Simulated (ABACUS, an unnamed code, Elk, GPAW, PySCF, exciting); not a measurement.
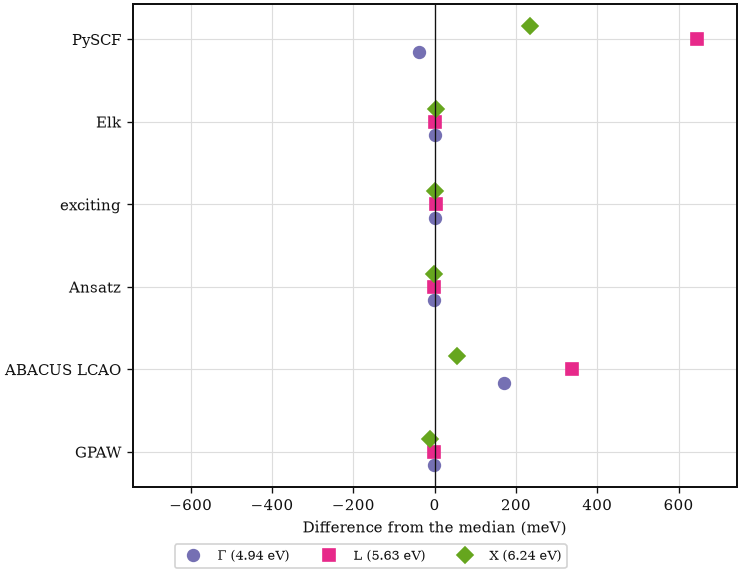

Lowest conduction level at each named k point, counted from the valence-band top at Γ, for rocksalt LiBr, space group Fm-3m (No. 225), 2 atoms in the primitive cell; cubic a = 5.501 Å. Six programs ran PBE (no spin polarisation, no spin-orbit coupling) on the same cell and 8×8×8 k mesh. The plot shows each result less the median of the plane-wave and all-electron runs, which the legend gives.

How well do the programs agree?

Answer. The plane-wave and all-electron programs (unnamed code, Elk, GPAW and exciting) agree within 14 meV at these points; their potentials differ as well, also in the shells treated as valence. ABACUS LCAO departs by up to +338 meV (at L) and PySCF departs by up to +646 meV (at L).

```csv
program,kind,valence electrons,Γ (eV),L (eV),X (eV)
GPAW,plane waves,8,4.936,5.626,6.231
ABACUS LCAO,local basis,10,5.110,5.966,6.297
unnamed code,plane waves,10,4.938,5.627,6.240
exciting,all-electron,–,4.940,5.631,6.244
Elk,all-electron,–,4.939,5.630,6.245
PySCF,local basis,10,4.899,6.274,6.478
```

Settings. GPAW PAW data sets (gpaw-data 1.2.1), 800 eV cutoff, Fermi-Dirac smearing of 0.05 eV (GPAW). PseudoDojo NC SR 0.4.1 PBE standard, DZP LCAO (the cutoffs set its grid) basis, Fermi-Dirac smearing of 0.05 eV (ABACUS 3.10.1). Unnamed-code PAW, 420 eV cutoff, Fermi-Dirac smearing of 0.05 eV (unnamed code). all-electron LAPW+lo, shipped species files, valence relativity zora, Fermi-Dirac smearing of 0.05 eV (exciting sodium). all-electron APW+lo, Fermi-Dirac smearing of 0.05 eV (Elk 11.2.3 (patched build)). DZVP-MOLOPT-SR/GTH-PBE (potentials made for PBE), 8×8×8 k mesh in the self-consistent step, Fermi-Dirac smearing of 0.05 eV (PySCF).

Spin-orbit coupling is left out, which matters for Br. LDA, GGA and most meta-GGA functionals understate gaps. ABACUS LCAO and PySCF: the basis of atomic orbitals isn't converged, which shifts gaps and empty levels. ABACUS LCAO: the atomic orbitals were generated for these runs and aren't a published set.

Wall time with 2 atoms in the input: PBE single point in the unnamed code, 2.1 s on one thread. Time covers all that its run computed. The hosts were shared with other jobs. The unnamed code was a development build.
